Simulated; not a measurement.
## Al₁₆As₁₆H (charge +1): geometry relaxation (part 1 of 3)

- system: Al₁₆As₁₆H (defect cell, 33 atoms in the cell, total charge +1)
- method: DFT PBE, scalar-relativistic, plane waves, PAW, no spin polarisation

The structure derives from a Materials Project entry. It belongs to a series of runs on one base structure; here: H interstitial, charge +1, atoms relaxed at the host's cell.

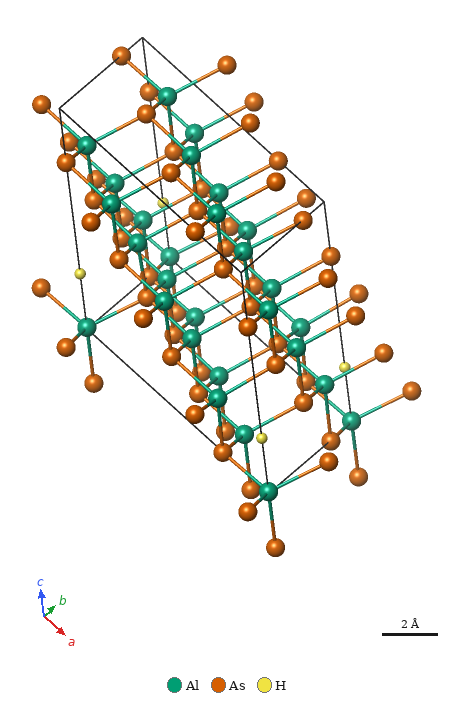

*The starting structure (ball-and-stick view of the cell of the calculation, seen slightly off an axis; bonded neighbours outside the cell are drawn too). An atom can appear more than once, as a periodic image.*

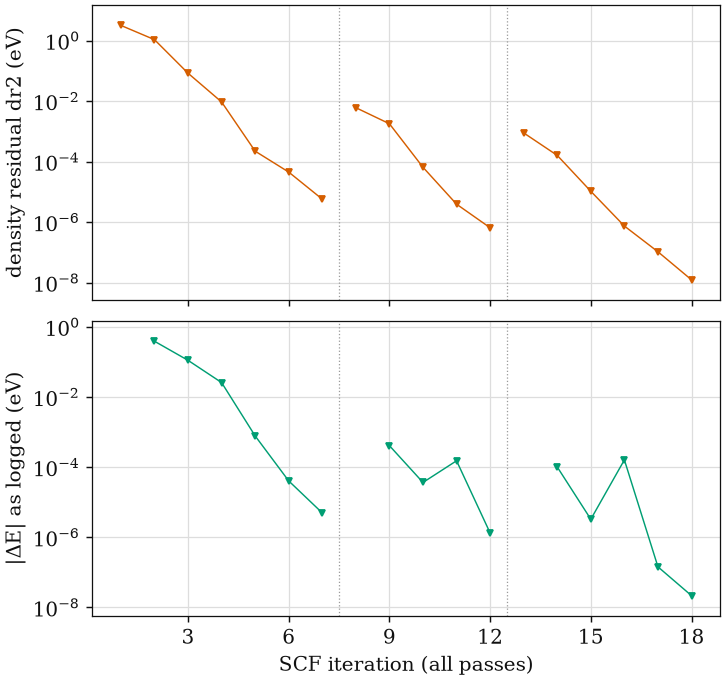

*Convergence of the self-consistent field: density residual dr2 and size of the energy change against the SCF iteration. The dotted lines part the SCF passes of the relaxation: geometry steps, rejected trials and re-solves on a re-selected basis.*

The passes take 7, 5 and 6 iterations.

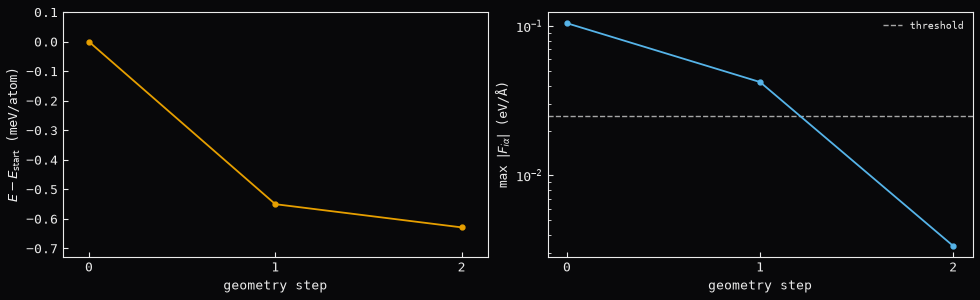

*Progress of the relaxation, step by step (the first geometry is step 0 here and step 1 in the log).*

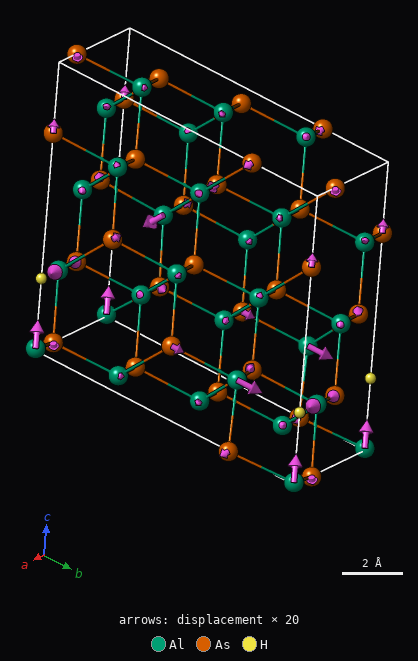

*The starting structure with the displacements as pink arrows, magnified 20 times (ball-and-stick view of the cell of the calculation, seen slightly off an axis).*

The energy falls by 0.6 meV per atom in 2 geometry steps. The largest force component goes from 0.1 to 0.0034 eV/Å. The largest moves, 0.051 Å, are those of Al4, Al9, Al10 and Al13. Largest moves by element: Al 0.051 Å, As 0.026 Å. H stays in place. The cell stays as it was. Distances before and after: Al10–As28 2.517 → 2.542 Å. Among the angles that change: Al9–As19–Al13 105.1° → 102.1°. (Atoms are counted from 1 in the order of the input.)

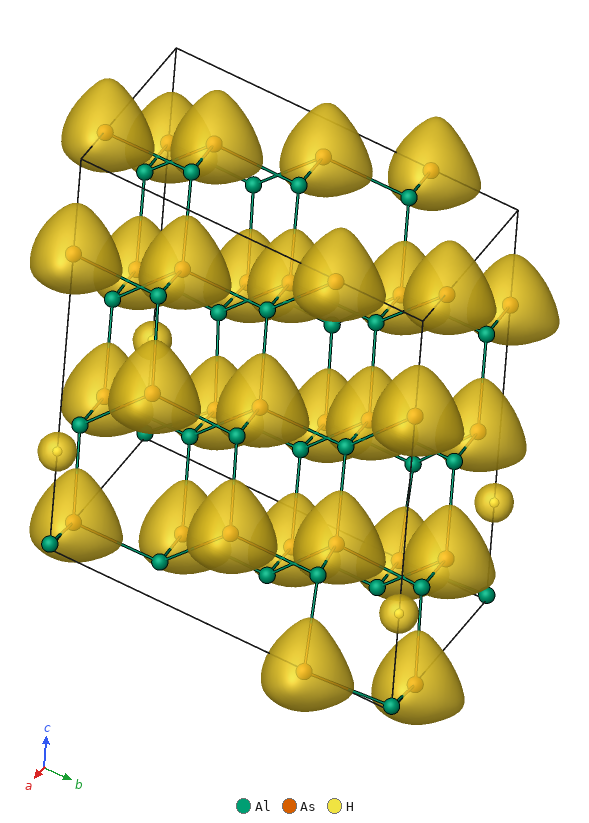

*Isosurface of the valence charge density (pseudo) at 0.4 e/Å³ (yellow), seen slightly off an axis. Sticks mark near contacts. The outline is the calculation cell.*

At this value the density breaks into separate islands; it holds about 70 % of the electrons treated as valence. It is pinched off along the Al–H (2.36 Å), Al–As (2.47 Å) and Al–As (2.54 Å) contacts. On the grid the lowest density along these lines, outside the cores, is 0.14 e/Å³ (Al–H, 2.36 Å), 0.34 e/Å³ (Al–As, 2.47 Å) and 0.31 e/Å³ (Al–As, 2.54 Å). In a PAW calculation such maps are meaningful between the atoms, not at the nuclei.

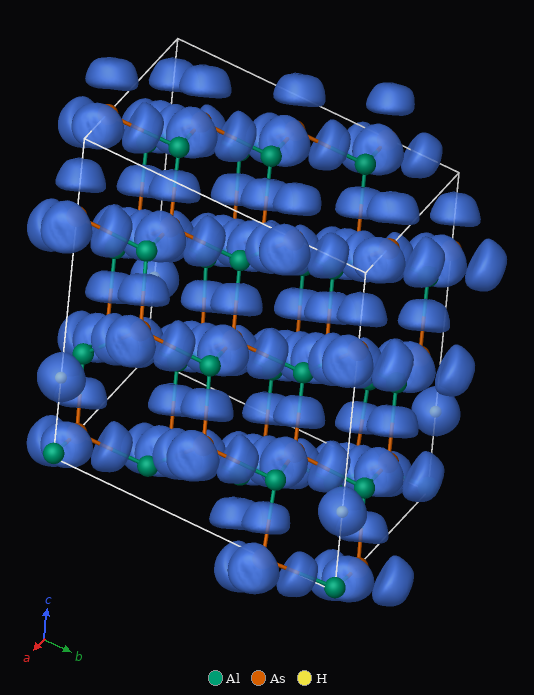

*Isosurface of the electron localisation function at 0.7 (blue), seen slightly off an axis. Only the valence region is drawn (cores and ρ < 0.01 e/Å³ removed). Sticks mark near contacts. The outline is the calculation cell.*

Values along some short contacts:

The input that produced these results follows, with the program's output.

**Input file**
```yaml
crystal:
  lattice:
    - [-5.7279123196, 5.7279123196, -5.7279123196]
    - [-5.7279123196, -5.7279123196, 5.7279123196]
    - [5.7279123196, 5.7279123196, 5.7279123196]
  atoms:
    - { symbol: Al, position: [0.7507400955, 0.7507400955, 0.5022980406] }
    - { symbol: Al, position: [0.5015579451, 0.0, 0.4992599045] }
    - { symbol: Al, position: [0.4984420549, 0.7477019594, 0.7484420549] }
    - { symbol: Al, position: [0.242600773, 0.242600773, 0.492600773] }
    - { symbol: Al, position: [0.2492599045, 0.0, 0.7515579451] }
    - { symbol: Al, position: [0.2522980406, 0.7507400955, 0.0007400955] }
    - { symbol: Al, position: [0.0, 0.5015579451, 0.4992599045] }
    - { symbol: Al, position: [0.0, 0.2492599045, 0.7515579451] }
    - { symbol: Al, position: [0.0, 0.0, 0.007399227] }
    - { symbol: Al, position: [0.0, 0.757399227, 0.25] }
    - { symbol: Al, position: [0.7477019594, 0.4984420549, 0.7484420549] }
    - { symbol: Al, position: [0.7507400955, 0.2522980406, 0.0007400955] }
    - { symbol: Al, position: [0.757399227, 0.0, 0.25] }
    - { symbol: Al, position: [0.4984420549, 0.4984420549, -0.0022980406] }
    - { symbol: Al, position: [0.5015579451, 0.2492599045, 0.25] }
    - { symbol: Al, position: [0.2492599045, 0.5015579451, 0.25] }
    - { symbol: As, position: [0.0, 0.0, 0.7537404076] }
    - { symbol: As, position: [0.75, 0.25, 0.75] }
    - { symbol: As, position: [0.7472541017, 0.0, -0.0027458983] }
    - { symbol: As, position: [0.4962595924, 0.4962595924, 0.7462595924] }
    - { symbol: As, position: [0.5, 0.25, 0.0] }
    - { symbol: As, position: [0.5037404076, 0.0, 0.25] }
    - { symbol: As, position: [0.25, 0.75, 0.75] }
    - { symbol: As, position: [0.25, 0.5, 0.0] }
    - { symbol: As, position: [0.2527458983, 0.2527458983, 0.25] }
    - { symbol: As, position: [0.2527458983, 0.0, 0.5027458983] }
    - { symbol: As, position: [0.0, 0.7472541017, -0.0027458983] }
    - { symbol: As, position: [0.0, 0.5037404076, 0.25] }
    - { symbol: As, position: [0.0, 0.2527458983, 0.5027458983] }
    - { symbol: As, position: [0.7472541017, 0.7472541017, 0.25] }
    - { symbol: As, position: [0.75, 0.5, 0.5] }
    - { symbol: As, position: [0.5, 0.75, 0.5] }
    - { symbol: H, position: [0.0, 0.0, 0.25] }
  host:
    lattice:
      - [0.0, 2.8639561598, 2.8639561598]
      - [2.8639561598, 0.0, 2.8639561598]
      - [2.8639561598, 2.8639561598, 0.0]
    atoms:
      - { symbol: Al, position: [0.0, 0.0, 0.0] }
      - { symbol: As, position: [0.75, 0.75, 0.75] }
total_charge: 1
basis:
  ecutwfc: 420
  xc_grid: 2
kpoints:
  mp_grid: { grid: [3, 3, 3], shift: [0.0, 0.0, 0.0] }
hamiltonian:
  xc: pbe
scf:
  occupations: { method: gaussian, width: 0.01 }
output:
  forces: true
  stress: false
  eigenvalues: true
  charged_corrections:
    defect_position: [0.0, 0.0, 0.25]
    epsilon: [[11.5641, 0.0, 0.0], [0.0, 11.5641, 0.0], [0.0, 0.0, 11.5641]]
  write_density: true
  write_potential: true
  elf: true
  volumetric_format: npy
relax:
  adjacent_minimum: "off"
  f_tol: 0.025
  max_steps: 45
```

Run as:
```bash
dft run input.yaml --threads 4 --pin off --max-ram 10240MiB --backend cpu --events-out ev --progress --plain --runs-dir out
```

**What the program printed**
```
Engine: dft, aarch64-unknown-linux-gnu
Pseudopotentials: kind: paw
Pseudopotential: Al, paw, valence charge 3, recommended cutoff 420 eV (normal), Al.paw
Pseudopotential: As, paw, valence charge 15, recommended cutoff 420 eV (normal), As.paw
Pseudopotential: H, paw, valence charge 1, recommended cutoff 420 eV (normal), H.paw
Functional definition: PBE
  parameter kappa = 0.804
  parameter beta = 0.06672455060314922
  exchange = pbe_x(kappa = kappa, mu = beta*pi^2/3)
  correlation = pbe_c(beta = beta)
Crystal: 33 atoms, lattice volume = 751.708 Å³
Basis set: ecut = 420 eV, 14771 PW (Γ), exchange–correlation on 144×144×144 points (8 copies of the dense FFT grid, shifted against one another)
Bands: 177, of which v1, the nominal top of the filled ones, is band 144 counted from 1 (143 counted from 0)
Symmetry: 24 space group operations
Space group: I-43m (ITA 217), of the structure as read, at distance tolerance 9.1e-5 Å
k-points: 4 of 27 (time reversal used)
Non-local potential: Al, projectors of the file, l = 0: 2, l = 1: 2, l = 2: 1
Non-local potential: As, projectors of the file, l = 0: 2, l = 1: 2, l = 2: 3, l = 3: 1
Non-local potential: H, projectors of the file, l = 0: 2, l = 1: 1
PAW form: soft (Blöchl's): semilocal exchange-correlation on the pseudo side does not see the compensation charge
PAW one-centre angular grid: Al, 110 points (default); XC on 64 Gauss nodes
PAW one-centre angular grid: As, 590 points (default); XC on 64 Gauss nodes
PAW one-centre angular grid: H, 110 points (default); XC on 64 Gauss nodes
Initial density: superposition of atomic densities (neutral atoms scaled as one to the charged cell's electrons: chi_scale 0, normalization atom), corrected by the library's trained network
Initial wavefunctions: pseudopotential atomic-orbital guess
Functional: x = pbe(κ = 0.804, μ = 0.2195149727645171), c = pbe(β = 0.06672455060314922)
SCF iter   1: F=—  HF=-86334.148362 eV  |F-HF|=—  |Δ(HF+E_count)|=         —  Δρ=1.38e-2  dr2=3.19e0  ethr=1.77e-3  ⟨swp⟩=6.0  Hψ=2705  notcnv=0  defer=32
preconditioner: auto → Resta (q_TF=auto, 2.325 Å⁻¹)  ε∞=4.4  [insulator: Δε(μ)=0.233 eV  Ē_g=8.267 eV  σ=0.010 eV  W_gap=0.67  n_scr=140 (ndim 8)  ℏωp=15.3 eV  f_vac=0.009  D(μ)=11.43/eV (n_scr^D=54)  ε∞_Penn≈4.4]
SCF iter   2: F=—  HF=-86333.759698 eV  |F-HF|=—  |Δ(HF+E_count)|=   3.89e-1  Δρ=8.48e-3  dr2=1.08e0  ethr=1.11e-3  ⟨swp⟩=3.0  Hψ=1038  notcnv=0  defer=109
SCF iter   3: F=—  HF=-86333.648551 eV  |F-HF|=—  |Δ(HF+E_count)|=   1.11e-1  Δρ=3.28e-3  dr2=8.40e-2  ethr=3.77e-4  ⟨swp⟩=2.2  Hψ=726  notcnv=0  defer=110
SCF iter   4: F=—  HF=-86333.622738 eV  |F-HF|=—  |Δ(HF+E_count)|=   2.58e-2  Δρ=6.38e-4  dr2=9.41e-3  ethr=2.92e-5  ⟨swp⟩=2.8  Hψ=986  notcnv=0  defer=113
SCF iter   5: F=—  HF=-86333.621962 eV  |F-HF|=—  |Δ(HF+E_count)|=   7.76e-4  Δρ=1.66e-4  dr2=2.22e-4  ethr=3.27e-6  ⟨swp⟩=2.2  Hψ=731  notcnv=0  defer=113
SCF iter   6: F=—  HF=-86333.622002 eV  |F-HF|=—  |Δ(HF+E_count)|=   4.05e-5  Δρ=6.05e-5  dr2=4.52e-5  ethr=7.72e-8  ⟨swp⟩=2.0  Hψ=1165  notcnv=0  defer=113
SCF iter   7: F=-86333.622002 eV  HF=-86333.621997 eV  |F-HF|=4.28e-6  |Δ(HF+E_count)|=   4.95e-6  Δρ=2.07e-5  dr2=5.74e-6  ethr=5.43e-9  ⟨swp⟩=17.2  Hψ=6643  notcnv=0
SCF 1 converged in 7 iterations: F = -86333.622002 eV  dr2 = 5.74e-6
  greatest PAW one-centre occupation: 0.999 electrons in one spin orbital (limit 2), on the As atom at site 24 (counted from 0), in its partial waves of l = 2
relax step   1: F+E_penalty+E_count = -86333.62200177 eV  Δ(F+E_penalty+E_count) = +0.000e0 eV  max|allowed force component| = 1.050e-1 eV/Å  Δτ_max = 0.0000 Å  (7 SCF iters, dr2 threshold 1.56e-5 eV, accepted)
Initial density: handed on by an earlier stage of this run
Initial wavefunctions: those handed on with the density
iter 1 solved again at ethr=1.98e-6 eV; its pass at ethr=3.10e-3 eV (dr2=5.70e-3 eV) is discarded
SCF iter   1: F=—  HF=-86333.640749 eV  |F-HF|=—  |Δ(HF+E_count)|=         —  Δρ=1.11e-3  dr2=6.08e-3  ethr=1.98e-6  ⟨swp⟩=2.0  Hψ=1931  notcnv=0  defer=113
preconditioner: auto → Resta (q_TF=auto, 2.325 Å⁻¹)  ε∞=4.5  [insulator: Δε(μ)=0.123 eV  Ē_g=8.248 eV  σ=0.010 eV  W_gap=0.66  n_scr=140 (ndim 8)  ℏωp=15.3 eV  f_vac=0.008  D(μ)=72.25/eV (n_scr^D=934)  ε∞_Penn≈4.5]
SCF iter   2: F=—  HF=-86333.640339 eV  |F-HF|=—  |Δ(HF+E_count)|=   4.10e-4  Δρ=5.95e-4  dr2=1.79e-3  ethr=1.98e-6  ⟨swp⟩=2.0  Hψ=787  notcnv=0  defer=113
SCF iter   3: F=—  HF=-86333.640302 eV  |F-HF|=—  |Δ(HF+E_count)|=   3.66e-5  Δρ=7.70e-5  dr2=6.52e-5  ethr=6.20e-7  ⟨swp⟩=2.0  Hψ=824  notcnv=0  defer=113
SCF iter   4: F=—  HF=-86333.640151 eV  |F-HF|=—  |Δ(HF+E_count)|=   1.52e-4  Δρ=2.23e-5  dr2=3.93e-6  ethr=2.26e-8  ⟨swp⟩=2.0  Hψ=930  notcnv=0  defer=113
SCF iter   5: F=-86333.640152 eV  HF=-86333.640152 eV  |F-HF|=2.92e-8  |Δ(HF+E_count)|=   1.33e-6  Δρ=8.44e-6  dr2=6.53e-7  ethr=2.39e-10  ⟨swp⟩=15.8  Hψ=6321  notcnv=0
SCF 2 converged in 5 iterations: F = -86333.640152 eV  dr2 = 6.53e-7
  greatest PAW one-centre occupation: 0.999 electrons in one spin orbital (limit 2), on the As atom at site 28 (counted from 0), in its partial waves of l = 2
relax step   2: F+E_penalty+E_count = -86333.64015193 eV  Δ(F+E_penalty+E_count) = -1.815e-2 eV  max|allowed force component| = 4.232e-2 eV/Å  Δτ_max = 0.0366 Å  (5 SCF iters, dr2 threshold 6.89e-7 eV, accepted)
SCF iter   1: F=—  HF=-86333.643005 eV  |F-HF|=—  |Δ(HF+E_count)|=         —  Δρ=3.15e-4  dr2=8.92e-4  ethr=2.44e-6  ⟨swp⟩=3.0  Hψ=1173  notcnv=0  defer=113
preconditioner: auto → Resta (q_TF=auto, 2.325 Å⁻¹)  ε∞=4.5  [insulator: Δε(μ)=0.133 eV  Ē_g=8.245 eV  σ=0.010 eV  W_gap=0.63  n_scr=140 (ndim 8)  ℏωp=15.3 eV  f_vac=0.008  D(μ)=70.56/eV (n_scr^D=934)  ε∞_Penn≈4.5]
SCF iter   2: F=—  HF=-86333.642903 eV  |F-HF|=—  |Δ(HF+E_count)|=   1.01e-4  Δρ=1.59e-4  dr2=1.61e-4  ethr=3.10e-7  ⟨swp⟩=1.8  Hψ=884  notcnv=0  defer=113
SCF iter   3: F=—  HF=-86333.642906 eV  |F-HF|=—  |Δ(HF+E_count)|=   3.27e-6  Δρ=4.02e-5  dr2=1.05e-5  ethr=5.60e-8  ⟨swp⟩=2.0  Hψ=829  notcnv=0  defer=113
SCF iter   4: F=—  HF=-86333.642746 eV  |F-HF|=—  |Δ(HF+E_count)|=   1.61e-4  Δρ=8.39e-6  dr2=7.44e-7  ethr=3.65e-9  ⟨swp⟩=2.2  Hψ=930  notcnv=0  defer=113
SCF iter   5: F=—  HF=-86333.642746 eV  |F-HF|=—  |Δ(HF+E_count)|=   1.44e-7  Δρ=2.97e-6  dr2=1.05e-7  ethr=3.47e-11  ⟨swp⟩=15.0  Hψ=5966  notcnv=0
SCF iter   6: F=-86333.642746 eV  HF=-86333.642746 eV  |F-HF|=1.29e-8  |Δ(HF+E_count)|=   2.17e-8  Δρ=1.09e-6  dr2=1.24e-8  ethr=3.47e-11  ⟨swp⟩=7.0  Hψ=3737  notcnv=0
SCF 3 converged in 6 iterations: F = -86333.642746 eV  dr2 = 1.24e-8
relax step   3: F+E_penalty+E_count = -86333.64274596 eV  Δ(F+E_penalty+E_count) = -2.594e-3 eV  max|allowed force component| = 3.369e-3 eV/Å  Δτ_max = 0.0146 Å  (6 SCF iters, accepted)
SCF converged after 6 iterations
Free energy (F): -86333.642746 eV
Harris-Foulkes:  -86333.642746 eV  (|F-HF|=1.29e-8)
Internal energy: -86333.639192 eV  (E = F + TS)
E sigma→0 (E₀):  -86333.640969 eV
Entropy (-TS):   -0.003554 eV (-0.108 meV/atom)
Fermi energy:    5.786237 eV
--- Per-component energies (eV) ---
  E_band       = -4375.451851
  E_kinetic    = 2011.577727
  E_local      = -34175.391418  (includes V_loc(G=0)·N_el)
  E_nonlocal   = -10560.678520
  E_hartree    = 18215.432526
  E_xc         = -1896.425574
  E_vxc        = -1722.924280  (∫ρ·V_xc dr)
  E_paw        = -36848.166311  (= ΣΔE_a)
  E_vpaw       = 3641.097979  (= ΣTr[D̂ρ^β])
  E_aug_tail   = -0.000879  (compensation charges beyond the density's cutoff)
  E_ewald      = -23079.986743
  E_smearing   = -0.003554  (= −TS)
  E_closure    = 0.000000  (closes the sum)
  E_deformation_potential = 12.531534  (in the stress; not in F)
  Σ components = -86333.642746   (vs F -86333.642746, Δ=0.00e0)
--- Forces (eV/Å), atoms counted from 1 ---
  atom   1  Al     0.00124749     0.00250082     0.00250082
  atom   2  Al    -0.00250082     0.00124749    -0.00250082
  atom   3  Al     0.00250082    -0.00124749    -0.00250082
  atom   4  Al     0.00187837    -0.00187837    -0.00187837
  atom   5  Al     0.00250082     0.00124749     0.00250082
  atom   6  Al    -0.00250082     0.00250082    -0.00124749
  atom   7  Al    -0.00250082    -0.00250082     0.00124749
  atom   8  Al     0.00250082     0.00250082     0.00124749
  atom   9  Al     0.00187837     0.00187837     0.00187837
  atom  10  Al    -0.00187837    -0.00187837     0.00187837
  atom  11  Al     0.00250082    -0.00250082    -0.00124749
  atom  12  Al    -0.00250082    -0.00124749     0.00250082
  atom  13  Al    -0.00187837     0.00187837    -0.00187837
  atom  14  Al     0.00124749    -0.00250082    -0.00250082
  atom  15  Al    -0.00124749     0.00250082    -0.00250082
  atom  16  Al    -0.00124749    -0.00250082     0.00250082
  atom  17  As    -0.00247486    -0.00247486    -0.00247486
  atom  18  As    -0.00000000    -0.00000000    -0.00000000
  atom  19  As    -0.00000000     0.00336893     0.00000000
  atom  20  As    -0.00247486     0.00247486     0.00247486
  atom  21  As    -0.00000000     0.00000000     0.00000000
  atom  22  As     0.00247486    -0.00247486     0.00247486
  atom  23  As    -0.00000000     0.00000000    -0.00000000
  atom  24  As    -0.00000000     0.00000000    -0.00000000
  atom  25  As     0.00336893     0.00000000     0.00000000
  atom  26  As    -0.00000000    -0.00336893    -0.00000000
  atom  27  As    -0.00000000     0.00000000     0.00336893
  atom  28  As     0.00247486     0.00247486    -0.00247486
  atom  29  As    -0.00000000    -0.00000000    -0.00336893
  atom  30  As    -0.00336893     0.00000000     0.00000000
  atom  31  As    -0.00000000     0.00000000    -0.00000000
  atom  32  As    -0.00000000     0.00000000     0.00000000
  atom  33  H     -0.00000000    -0.00000000     0.00000000
  max |Σ_I F_I| component: 2.24e-16 eV/Å
--- Charged-cell corrections in eV (Makov–Payne, q = +1.000 e, ε = 11.564) ---
  F (periodic)     = -86333.642746  (uncorrected; the corrections below are reported, never added to it)
  E_corr1          = +0.197785  (monopole, q²α_M/2εL)
  F Makov-Payne    = -86333.444961  (F + E_corr1; no measured alignment; for a localised charge, not one spread in a band: unchecked)
  no potential alignment in this run, which stands beside a crystal: run the host's input off dft write-host-input, and read the two finished runs by dft place-levels (neither reads a slab, a wire or a sheet, whose cell leaves a vacuum)
--- Band table (eV) ---
```

Time and hardware: a run of the PBE relaxation behind this (33 atoms in its input) needed 77 s of wall time on 4 threads of Arm Neoverse V2, with a peak memory of 2.4 GiB. The machine was shared with other jobs. The program was a development build.
